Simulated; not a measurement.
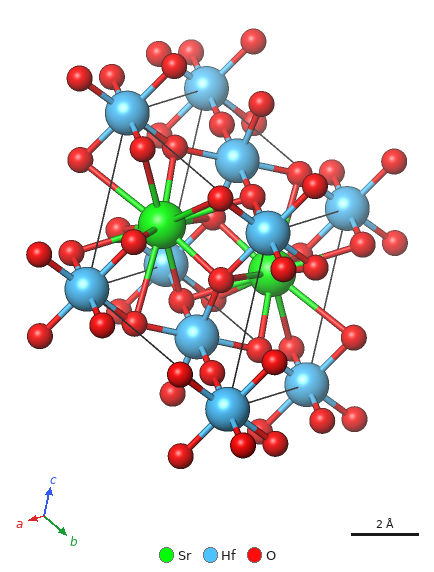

This is the input geometry for a relaxation of solid SrHfO3 (set up in I4/mcm). A ball-and-stick model of the cell of the calculation, seen slightly off an axis.

Theory: DFT PBEsol, scalar-relativistic, plane waves, PAW.

The input:
```yaml
crystal:
  lattice:
    - [-2.86398873, 2.86398873, 4.13293602]
    - [2.86398873, -2.86398873, 4.13293602]
    - [2.86398873, 2.86398873, -4.13293602]
  atoms:
    - { symbol: Sr, position: [0.25, 0.75, 0.5] }
    - { symbol: Sr, position: [0.75, 0.25, 0.5] }
    - { symbol: Hf, position: [0.5, 0.5, 0.0] }
    - { symbol: Hf, position: [0.0, 0.0, 0.0] }
    - { symbol: O, position: [0.69841257, 0.19841257, 0.89682514] }
    - { symbol: O, position: [0.19841257, 0.30158743, 0.5] }
    - { symbol: O, position: [0.80158743, 0.69841257, 0.5] }
    - { symbol: O, position: [0.30158743, 0.80158743, 0.10317486] }
    - { symbol: O, position: [0.75, 0.75, 0.0] }
    - { symbol: O, position: [0.25, 0.25, 0.0] }
basis:
  ecutwfc: 420
kpoints:
  mp_grid: { grid: [6, 6, 6] }
hamiltonian:
  xc: pbesol
scf:
  occupations: { method: gaussian, width: 0.02 }
output:
  forces: true
  stress: true
  eigenvalues: true
relax:
  adjacent_minimum: "off"
  f_tol: 0.005
  max_steps: 80
  cell: { stress_tol: 0.05 }
```

Command:
```bash
dft run input.yaml --threads 8 --pin off --max-ram 16384MiB --backend cpu --events-out ev --progress --plain --runs-dir out
```

Question: What does the optimiser find from here?

Answer: The largest moves relative to the cell, 0.047 Å, are those of O5, O6, O7 and O8. O6 goes along [−1 1 0]. Hf and Sr stay in place. The drawn cell changes as follows: a = b = c 5.787 → 5.782 Å (−0.1 %), γ 88.8° → 88.7°; the volume changes by −0.4 %. Some distances before and after: Sr1–O5 3.200 → 3.232 Å, Sr1–O5 (another image) 2.618 → 2.588 Å, Sr1–O10 2.864 → 2.857 Å, Sr1–Hf3 3.532 → 3.527 Å. Among the angles between lasting bonds that change: Hf3–O6–Hf4 156.7° → 154.1°. The space group stays I4/mcm (No. 140). Over 4 accepted moves (5 points after the start) the energy falls by 1.3 meV per atom. Largest force component: 0.099 eV/Å at the start, under 0.0001 eV/Å at the end. Pressure: 0.01 GPa at the start and −0.02 GPa at the end. The SCF was repeated once at an unchanged geometry on a basis and grid sized afresh for the cell, which shifted the energy by 0.2 meV per atom at most.

Cost: the PBEsol cell relaxation behind this (10 atoms in its input) needed 16 s of wall time on 8 threads of Arm Neoverse V2, with a peak memory of 0.8 GiB. The host was shared, so the time is rough. The program was a development build.
